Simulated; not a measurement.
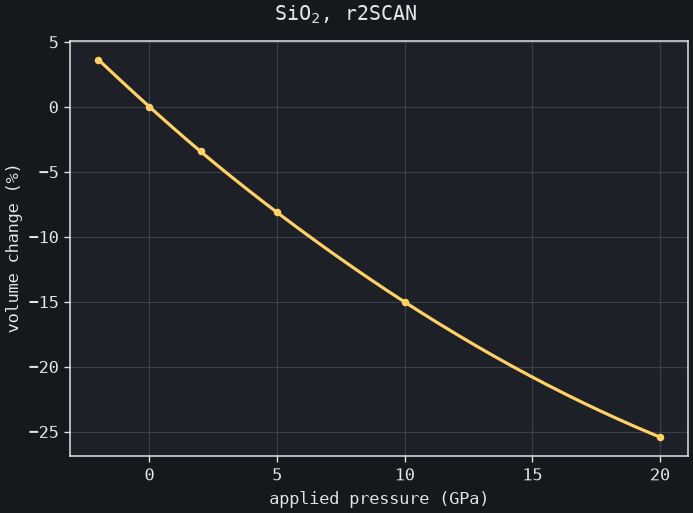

The plot gives the computed volume change against applied pressure for SiO₂, space group R32 (No. 155).

Cell as given: a = 5.287 Å, b = 5.287 Å, c = 5.287 Å, α = 97.62°, β = 97.62°, γ = 97.62°; 9 atoms.

Method: volume, enthalpy and cell of a crystal along a series of hydrostatic pressures at zero temperature, keeping its symmetry; changes are against the given cell; the k mesh follows the cell and the gap; plane waves with PAW datasets, Γ-centred k mesh. Level: r2SCAN, no spin polarisation.

wave cutoff 500 eV; occupations Gaussian; k mesh at zero pressure 6×6×6; smearing width at zero pressure 0.02 eV.

Read off the course of the volume change.

Answer. It falls from 3.63 % at applied pressure −2 GPa to −25.43 % at 20 GPa.

Caveats: xc potential rough in thin density.

Timing: 6 timed runs behind this (inputs of 9 atoms) took 24 s to 2.2 min of wall time each (median 1.8 min), on 2 threads of AMD EPYC 9R45 (Zen 5) or Arm Neoverse V2. For example: r2SCAN cell relaxation, 24 s. The hosts were shared with other jobs. The program was a development build.
